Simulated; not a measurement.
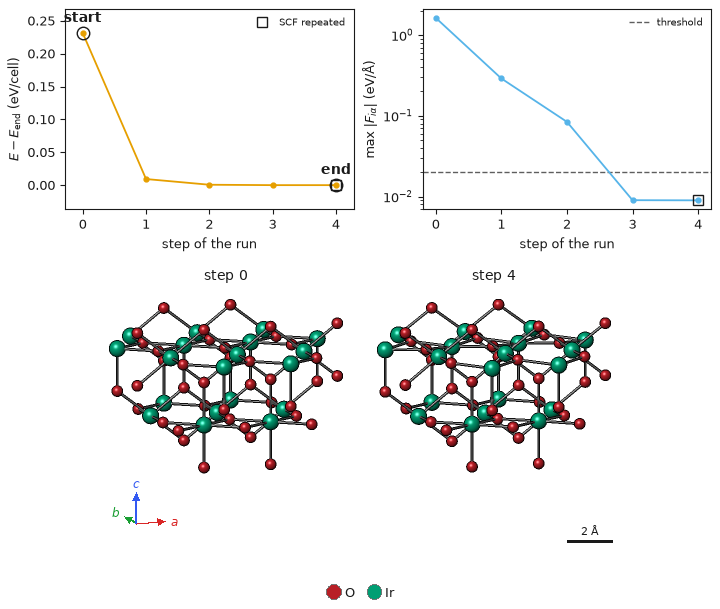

First and last geometry of a relaxation of a slab of composition IrO2 (cut from the P4_2/mnm phase), with the history of the run. Style: ball-and-stick. Shown: the atoms within 5.8 Å of the atom that moves most (axes of the 3 × 1 repeat of the cell, outlined in the plane, without the vacuum), slightly off an axis.

Case: (1 1 0) slab, atoms relaxed. The slab is the (1 1 0) face of IrO2.

Level of theory: DFT PBEsol, scalar-relativistic, plane waves, PAW. Set-up: plane-wave cutoff 420 eV; k-point mesh 11 × 6 × 1; occupations gaussian; smearing width 0.1 eV; no spin polarisation; dipole correction; atoms relaxed in a fixed cell; force threshold 0.02 eV/Å; at most 60 steps.

What do the curves and the structures tell?

Answer. It converged. The largest moves relative to the structure's centre, 0.071 Å, are those of O atoms. By element the largest moves are O 0.071 Å, Ir 0.060 Å. The cell doesn't change. Among the contacts that change: Ir–O 1.987 → 1.958 Å, Ir–O 1.953 → 1.926 Å, Ir–O 1.987 → 1.999 Å, Ir–O 1.953 → 1.961 Å. Bond angles that change, for instance: O–Ir–O 180.0° → 172.5°, O–Ir–O 90.0° → 93.8°, O–Ir–O 180.0° → 177.2°. Over 3 accepted moves (4 points after the start) the energy falls by 0.231 eV per cell of the calculation. The largest force component goes from 1.6 to 0.009 eV/Å. 1 step only repeated the SCF at the same geometry. Cost: 3 min on 2 threads of AMD EPYC 9R45 96-Core Processor (Zen 5), on a shared host, peak memory 2 GiB.

```tsv
step	E − E(0), meV/atom	largest force component, eV/Å	note
0	0.00	1.6330	
1	-9.25	0.2898	
2	-9.61	0.0841	
3	-9.64	0.0090	
4	-9.64	0.0090	same geometry, SCF repeated
```
